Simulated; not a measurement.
System: zincblende AlN, space group F-43m, 2 atoms in the primitive cell. The cell is scaled uniformly. revPBE with D4 dispersion, built-in PAW, no spin polarisation, no spin-orbit coupling, 10×10×10 k mesh, 420 eV cutoff, Fermi-Dirac smearing of 0.05 eV.

At 10.42 Å³/atom the lowest conduction levels at the points plotted lie 3.35 eV (X), 4.20 eV (Γ) and 7.45 eV (L) above the valence top at Γ.

> How does each level move from 9.79 Å³/atom to 11.04 Å³/atom?

X falls by 0.06 eV, Γ falls by 1.05 eV and L falls by 1.09 eV. Straight lines against ln V have slopes of −0.5 eV at X, −8.8 eV at Γ and −9.1 eV at L. The lowest is the one at X, over the whole range, so among these points the gap stays indirect.

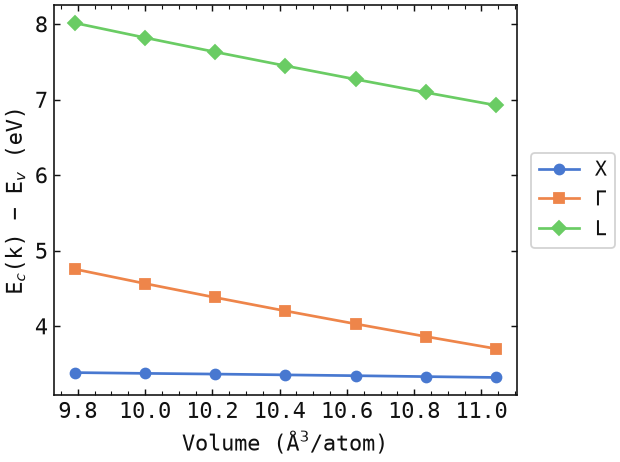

Lowest conduction level at each named k point, counted from the valence-band top at Γ.

```csv
volume,X (eV),Γ (eV),L (eV)
9.79 Å³/atom,3.38,4.75,8.01
10.00 Å³/atom,3.37,4.56,7.82
10.21 Å³/atom,3.36,4.38,7.63
10.42 Å³/atom,3.35,4.20,7.45
10.63 Å³/atom,3.34,4.03,7.27
10.83 Å³/atom,3.33,3.86,7.09
11.04 Å³/atom,3.32,3.70,6.92
```

The PAW data sets were made with another functional. LDA, GGA and most meta-GGA functionals understate gaps. The usual form of AlN is wurtzite.

Timing: 7 timed runs behind this (revPBE+D4 single point; inputs of 2 atoms) needed 3.5 to 5.6 s of wall time each (median 4.1 s), on 2 threads of Intel Xeon at 2.5 GHz (Skylake/Cascade Lake). Launch command: `dft run input.yaml --threads 2 --pin off --max-ram 5120MiB --backend cpu --events-out ev --progress --plain --runs-dir out`. The hosts were shared, and the program was a development build.
